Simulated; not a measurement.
Single-point calculation of LuCuS2

LuCuS2 (P3m1, 4 atoms in the cell), computed with DFT, PBE, plane waves, PAW, no spin polarisation.

The structure derives from a Materials Project entry. Figures and captions count atoms from 1; the log counts them from 0 in places.

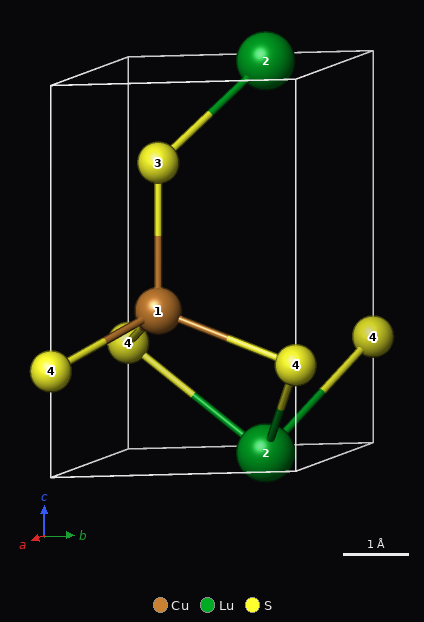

The input geometry (ball-and-stick view of the cell of the calculation, seen slightly off an axis; atoms are numbered from 1 in the order of the input).

### Input
```yaml
crystal:
  lattice:
    - [3.8642656836, -2.9e-09, 0.0]
    - [-1.9321328393, 3.3465522504, 0.0]
    - [0.0, 0.0, 6.0977230172]
  atoms:
    - { symbol: Cu, position: [0.6666666667, 0.3333333333, 0.3955510803] }
    - { symbol: Lu, position: [0.3333333333, 0.6666666667, 0.0033465556] }
    - { symbol: S, position: [0.6666666667, 0.3333333333, 0.7733962515] }
    - { symbol: S, position: [0.0, 0.0, 0.2707061126] }
basis:
  ecutwfc: 420
kpoints:
  mp_grid: { grid: [9, 9, 4] }
hamiltonian:
  xc: pbe
scf:
  occupations: { method: gaussian, width: 0.02 }
  convergence: { dr2_threshold: 1.0e-05 }
  initial_density: { chi_scale: 0.3 }
output:
  forces: true
  eigenvalues: true
  stress: true
```

Hardware: 8 threads of Arm Neoverse V1, 24 GiB of memory available, shared host.

Launch command:
```bash
dft run input.yaml --threads 8 --pin off --max-ram 14336MiB --backend cpu --events-out ev --progress --plain --runs-dir out
```

### What the program printed
```
Warning: scf.convergence.dr2_threshold = 1e-5 eV is looser than this run's default, which is 1e-7 eV or tighter. The error in the forces grows as the threshold's square root, so leave the key out unless less accurate forces are enough
Warning: output.stress: scf.convergence.dr2_threshold = 1e-5 eV is looser than the 4e-10 eV advised for a printed stress (1e-10 eV for each atom of the cell: 4). What an SCF threshold leaves in a stress goes as its square root, and in the free energy as the threshold itself, and one threshold admits the most on a small cell: of the crystals measured, under no hybrid functional and no lock of the moments, on runs that ended without the residual-converged pass, on stresses that held no estimate of that error, the worst erred by over 100 MPa in a component at 1e-7 eV an atom and by under 5 at 1e-10. Set scf.convergence.dr2_threshold to 4e-10 eV or tighter. The threshold is an SCF's pass mark: one that does not reach it within its budget of iterations ends unconverged, or closes short of it on a stop that the run arms, and scf.convergence.dr2_threshold's page says what that costs each kind of run
Engine: dft, aarch64-unknown-linux-gnu
Pseudopotentials: kind: paw
Pseudopotential: Cu, paw, valence charge 19, recommended cutoff 420 eV (normal), Cu.paw
Pseudopotential: Lu, paw, valence charge 25, recommended cutoff 420 eV (normal), Lu.paw
Pseudopotential: S, paw, valence charge 6, recommended cutoff 420 eV (normal), S.paw
Functional definition: PBE
  parameter kappa = 0.804
  parameter beta = 0.06672455060314922
  exchange = pbe_x(kappa = kappa, mu = beta*pi^2/3)
  correlation = pbe_c(beta = beta)
Crystal: 4 atoms, lattice volume = 78.856 Å³
Basis set: ecut = 420 eV, 1521 PW (Γ), exchange–correlation on 54×54×90 points (8 copies of the dense FFT grid, shifted against one another)
Bands: 34, of which v1, the nominal top of the filled ones, is band 28 counted from 1 (27 counted from 0)
Symmetry: 6 space group operations
Space group: P3m1 (ITA 156), of the structure as read, at distance tolerance 4.3e-5 Å
k-points: 43 of 324 (time reversal used)
Non-local potential: Cu, projectors of the file, l = 0: 3, l = 1: 2, l = 2: 3, l = 3: 1
Non-local potential: Lu, projectors of the file, l = 0: 3, l = 1: 2, l = 2: 2, l = 3: 3
Non-local potential: S, projectors of the file, l = 0: 2, l = 1: 2, l = 2: 2
PAW form: soft (Blöchl's): semilocal exchange-correlation on the pseudo side does not see the compensation charge
PAW one-centre angular grid: Cu, 590 points (default); XC on 64 Gauss nodes
PAW one-centre angular grid: Lu, 590 points (default); XC on 64 Gauss nodes
PAW one-centre angular grid: S, 110 points (default); XC on 64 Gauss nodes
Initial density: superposition of atomic densities (chi_scale 0.3, normalization cell, long waves kept (reshape's long-wave potential 0.21 eV rms))
Initial wavefunctions: pseudopotential atomic-orbital guess
Functional: x = pbe(κ = 0.804, μ = 0.2195149727645171), c = pbe(β = 0.06672455060314922)
SCF iter   1: F=—  HF=-23250.424980 eV  |F-HF|=—  |Δ(HF+E_count)|=         —  Δρ=1.14e0  dr2=1.51e3  ethr=3.10e-3  ⟨swp⟩=6.3  Hψ=6979  notcnv=0
preconditioner: auto → Resta (q_TF=auto, 2.577 Å⁻¹)  ε∞=4.4  [insulator: Δε(μ)=0.466 eV  Ē_g=14.403 eV  σ=0.020 eV  W_gap=0.50  n_scr=22 (ndim 8)  ℏωp=26.4 eV  f_vac=0.025  D(μ)=0.35/eV (n_scr^D=0)  ε∞_Penn≈4.4]
SCF iter   2: F=—  HF=-23486.404287 eV  |F-HF|=—  |Δ(HF+E_count)|=    2.36e2  Δρ=1.87e0  dr2=3.33e3  ethr=3.10e-3  ⟨swp⟩=15.7  Hψ=16712  notcnv=0  defer=199  recentre
preconditioner: auto → LDOS  [metal: Δε(μ)=0.001 eV  Ē_g=14.005 eV  σ=0.020 eV  W_gap=0.03  n_scr=22 (ndim 8)  ℏωp=25.0 eV  f_vac=0.017  D(μ)=3.95/eV (n_scr^D=34)  β→1.0]
SCF iter   3: F=—  HF=-23237.157322 eV  |F-HF|=—  |Δ(HF+E_count)|=    2.49e2  Δρ=4.93e-1  dr2=2.15e2  ethr=3.10e-3  ⟨swp⟩=11.3  Hψ=11694  notcnv=0  defer=81
SCF iter   4: F=—  HF=-23197.551348 eV  |F-HF|=—  |Δ(HF+E_count)|=    3.96e1  Δρ=3.51e-1  dr2=7.05e1  ethr=3.10e-3  ⟨swp⟩=8.7  Hψ=5847  notcnv=0  defer=69
SCF iter   5: F=—  HF=-23178.964799 eV  |F-HF|=—  |Δ(HF+E_count)|=    1.86e1  Δρ=2.54e-1  dr2=4.00e1  ethr=3.10e-3  ⟨swp⟩=8.6  Hψ=6058  notcnv=0  defer=70
SCF iter   6: F=—  HF=-23174.858977 eV  |F-HF|=—  |Δ(HF+E_count)|=    4.11e0  Δρ=2.13e-1  dr2=2.85e1  ethr=3.10e-3  ⟨swp⟩=6.6  Hψ=3464  notcnv=0  defer=36
automatic band count: iteration 6 solves 33 bands in place of 34: the levels show a gap, and the empty bands left out lie too high to hold charge; the band table lists the bands solved (type scf.n_extra_bands for more)
SCF iter   7: F=—  HF=-23169.900545 eV  |F-HF|=—  |Δ(HF+E_count)|=    4.96e0  Δρ=1.42e-1  dr2=1.20e1  ethr=3.10e-3  ⟨swp⟩=7.4  Hψ=3675  notcnv=0  defer=54
SCF iter   8: F=—  HF=-23167.248944 eV  |F-HF|=—  |Δ(HF+E_count)|=    2.65e0  Δρ=3.52e-2  dr2=1.54e0  ethr=3.10e-3  ⟨swp⟩=8.4  Hψ=4636  notcnv=0  defer=60
SCF iter   9: F=—  HF=-23169.324481 eV  |F-HF|=—  |Δ(HF+E_count)|=    2.08e0  Δρ=1.40e-1  dr2=1.17e1  ethr=2.75e-3  ⟨swp⟩=8.0  Hψ=4668  notcnv=0  defer=27  recentre
automatic band count: iteration 9 solves 32 bands in place of 33: the levels show a gap, and the empty bands left out lie too high to hold charge; the band table lists the bands solved (type scf.n_extra_bands for more)
SCF iter  10: F=—  HF=-23167.387936 eV  |F-HF|=—  |Δ(HF+E_count)|=    1.94e0  Δρ=5.02e-2  dr2=2.00e0  ethr=2.75e-3  ⟨swp⟩=7.9  Hψ=4606  notcnv=0  defer=15
SCF iter  11: F=—  HF=-23167.321013 eV  |F-HF|=—  |Δ(HF+E_count)|=   6.69e-2  Δρ=4.41e-2  dr2=1.33e0  ethr=2.75e-3  ⟨swp⟩=5.9  Hψ=2605  notcnv=0  defer=6
SCF iter  12: F=—  HF=-23167.179338 eV  |F-HF|=—  |Δ(HF+E_count)|=   1.42e-1  Δρ=2.17e-2  dr2=3.11e-1  ethr=2.38e-3  ⟨swp⟩=6.7  Hψ=3594  notcnv=0  defer=8
SCF iter  13: F=—  HF=-23167.098762 eV  |F-HF|=—  |Δ(HF+E_count)|=   8.06e-2  Δρ=2.40e-3  dr2=3.13e-3  ethr=5.56e-4  ⟨swp⟩=6.2  Hψ=3370  notcnv=0  defer=5
SCF iter  14: F=—  HF=-23167.095930 eV  |F-HF|=—  |Δ(HF+E_count)|=   2.83e-3  Δρ=9.38e-4  dr2=1.05e-3  ethr=5.59e-6  ⟨swp⟩=5.2  Hψ=3971  notcnv=0  defer=2
SCF iter  15: F=—  HF=-23167.095499 eV  |F-HF|=—  |Δ(HF+E_count)|=   4.32e-4  Δρ=2.62e-4  dr2=6.23e-5  ethr=1.87e-6  ⟨swp⟩=4.9  Hψ=2857  notcnv=0  defer=2
SCF iter  16: F=—  HF=-23167.095480 eV  |F-HF|=—  |Δ(HF+E_count)|=   1.87e-5  Δρ=1.61e-4  dr2=1.42e-5  ethr=1.11e-7  ⟨swp⟩=2.7  Hψ=3002  notcnv=0
SCF iter  17: F=-23167.095477 eV  HF=-23167.095478 eV  |F-HF|=4.44e-7  |Δ(HF+E_count)|=   1.88e-6  Δρ=2.93e-5  dr2=8.22e-7  ethr=1.79e-8  ⟨swp⟩=12.3  Hψ=10738  notcnv=0
SCF 1 converged in 17 iterations: F = -23167.095477 eV  dr2 = 8.22e-7
  greatest PAW one-centre occupation: 1.000 electrons in one spin orbital (limit 2), on the Cu atom at site 0 (counted from 0), in its partial waves of l = 0
```

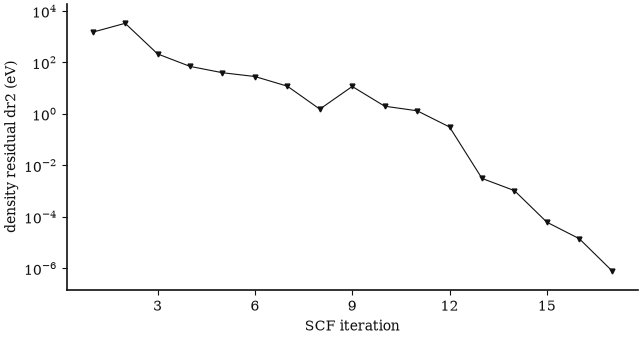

Convergence of the self-consistent field: density residual dr2 against the SCF iteration. The residual falls unevenly and jumps up by a factor of two or more 2 times on the way down.

```
SCF converged after 17 iterations
Free energy (F): -23167.095477 eV
Harris-Foulkes:  -23167.095478 eV  (|F-HF|=4.44e-7)
Internal energy: -23167.095477 eV  (E = F + TS)
E sigma→0 (E₀):  -23167.095477 eV
Fermi energy:    11.196732 eV
--- Per-component energies (eV) ---
  E_band       = -504.445143
  E_kinetic    = 934.825607
  E_local      = -13240.166819  (includes V_loc(G=0)·N_el)
  E_nonlocal   = 1030.026416
  E_hartree    = 5720.765632
  E_xc         = -503.030822
  E_vxc        = -550.187303  (∫ρ·V_xc dr)
  E_paw        = -10243.981473  (= ΣΔE_a)
  E_vpaw       = -120.458559  (= ΣTr[D̂ρ^β])
  E_aug_tail   = 0.000333  (compensation charges beyond the density's cutoff)
  E_ewald      = -6865.534350
  E_smearing   = -0.000000  (= −TS)
  E_closure    = 0.000000  (closes the sum)
  Σ components = -23167.095477   (vs F -23167.095477, Δ=0.00e0)
--- Forces (eV/Å), atoms counted from 1 ---
  atom   1  Cu     0.00000000    -0.00000000    -0.00099701
  atom   2  Lu    -0.00000000     0.00000000     0.00218771
  atom   3  S     -0.00000000     0.00000000     0.00012547
  atom   4  S      0.00000000    -0.00000000     0.00036791
  max |Σ_I F_I| component: 1.68e-3 eV/Å
--- Stress (GPa, compression-positive) ---
        0.000833      -0.000000      -0.000000
       -0.000000       0.000833       0.000000
       -0.000000       0.000000       0.005223
  P = ⅓ Tr σ = 0.0023 GPa (0.023 kbar)
--- Band table (eV; the first three rows and the last of 43) ---
  k-point 0: bands = ["-101.3810", "-58.7847", "-58.7749", "-58.7749", "-45.5353", "-16.3060", "-16.1794", "-16.1794", "-3.4120", "-1.8015", "4.8234", "5.6174", "5.6174", "5.6536", "5.7135", "5.7315", "5.7315", "5.7682", "6.3185", "6.3185", "7.4169", "8.0384", "8.0384", "8.5227", "8.5227", "10.3233", "10.4910", "10.4910", "12.2330", "13.1906", "13.1906", "13.2603"]
  k-point 1: bands = ["-101.3810", "-58.7847", "-58.7750", "-58.7750", "-45.5353", "-16.3064", "-16.1794", "-16.1794", "-3.3226", "-1.9484", "5.1117", "5.6187", "5.6187", "5.6453", "5.7199", "5.7319", "5.7319", "5.7682", "6.3047", "6.3047", "7.2687", "8.0237", "8.0237", "8.6499", "8.6499", "9.7643", "10.2858", "10.2858", "12.3842", "13.1040", "13.1041", "13.9316"]
  k-point 2: bands = ["-101.3810", "-58.7847", "-58.7750", "-58.7750", "-45.5353", "-16.3067", "-16.1794", "-16.1794", "-3.2127", "-2.1136", "5.5326", "5.5706", "5.6201", "5.6201", "5.7323", "5.7323", "5.7397", "5.7682", "6.2913", "6.2913", "7.0222", "8.0095", "8.0095", "8.8072", "8.8072", "9.3746", "10.0570", "10.0570", "12.4282", "13.0375", "13.0375", "14.5054"]
  k-point 42: bands = ["-101.3810", "-58.7846", "-58.7752", "-58.7751", "-45.5304", "-16.2975", "-16.2874", "-16.2652", "-2.4927", "-1.6013", "4.7839", "5.3042", "5.6990", "5.7084", "5.7130", "5.7165", "5.7394", "5.7447", "5.7977", "6.3866", "6.9066", "7.3303", "7.5421", "8.1903", "8.5374", "8.9464", "9.1363", "9.2630", "13.2527", "13.9252", "14.1102", "15.4694"]
```

### Summary

- outcome: converged
- space group (tolerance 0.01 Å): P3m1 (156)
- electrons treated: 56
- free energy: −23167.0955 eV
- Fermi energy: 11.197 eV
- gap on the k-point mesh: 1.41 eV
- pressure: 0.00 GPa
- largest force (length of the vector): 0.002 eV/Å
- wall time: 5.3 s (CPU time 40 s)
- peak memory: 0.46 GiB

Settings chosen away from the usual ones: scf.convergence.dr2_threshold set to 1e-05; scf.initial_density.chi_scale set to 0.3. These settings are looser than, or depart from, a standard set-up, so the numbers are not reference values for this system. The program warns: the SCF threshold is loose for the printed forces; the SCF threshold is looser than advised for the printed stress.
